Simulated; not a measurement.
Structure data:

```
Ti Al
1.0
     3.82221    0.00000    0.00000
     0.00000    3.82221    0.00000
     0.00000    0.00000    8.56134
Ti Al
2 6
Direct
  0.00000 0.00000 0.00000
  0.50000 0.50000 0.50000
  0.50000 0.50000 0.00000
  0.00000 0.50000 0.25000
  0.50000 0.00000 0.25000
  0.00000 0.00000 0.50000
  0.50000 0.00000 0.75000
  0.00000 0.50000 0.75000
```

> What crystal do these data define?

The structure is one of TiAl3. Symmetry: I4/mmm (No. 139), body-centred tetragonal lattice. Cell content: 2 Ti, 6 Al, that is 2 formula units. Each Ti atom is coordinated by twelve Al in a distorted cuboctahedral arrangement at 2.70 to 2.87 Å. Al is linked to eight Al and four Ti in a distorted cuboctahedral arrangement (2.70 to 2.87 Å to Al, 2.70 to 2.87 Å to Ti). The bonds build a three-dimensional framework.

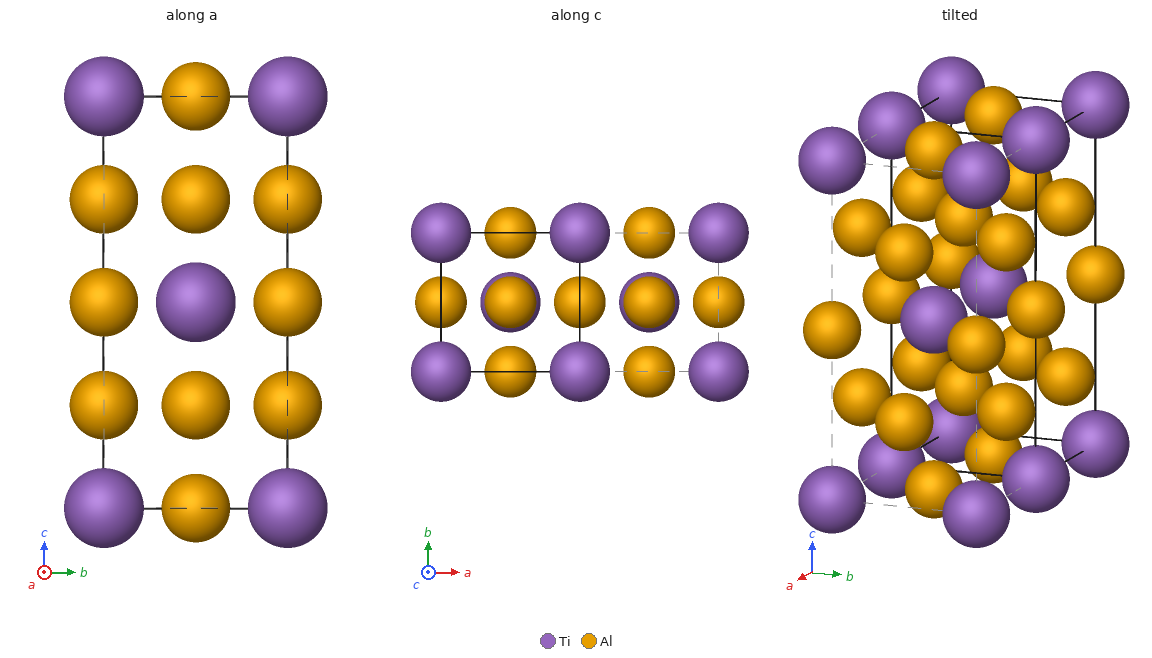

The image is a spheres-only drawing of a crystal, viewed along the a axis, along the c axis and slightly off an axis. A 2×1×1 array of cells is drawn; the conventional unit cell has the solid edges. Colours: titanium purple, aluminium orange.

Starting structure: a structure listed in the Materials Project. Earlier steps of the study may have refined or changed the cell and positions. The program was used for an electronic-structure calculation on it.

Cost: the LDA single point behind this (4 atoms in its input) took 5.4 s of wall time on one thread of Intel Xeon at 2.5 GHz (Skylake/Cascade Lake), with a peak memory of 0.34 GiB. Launch command: `dft run input.yaml --threads 1 --pin off --max-ram 3072MiB --backend cpu --events-out ev --progress --plain --runs-dir out`. The host was shared, so the time is rough. The program was a development build.
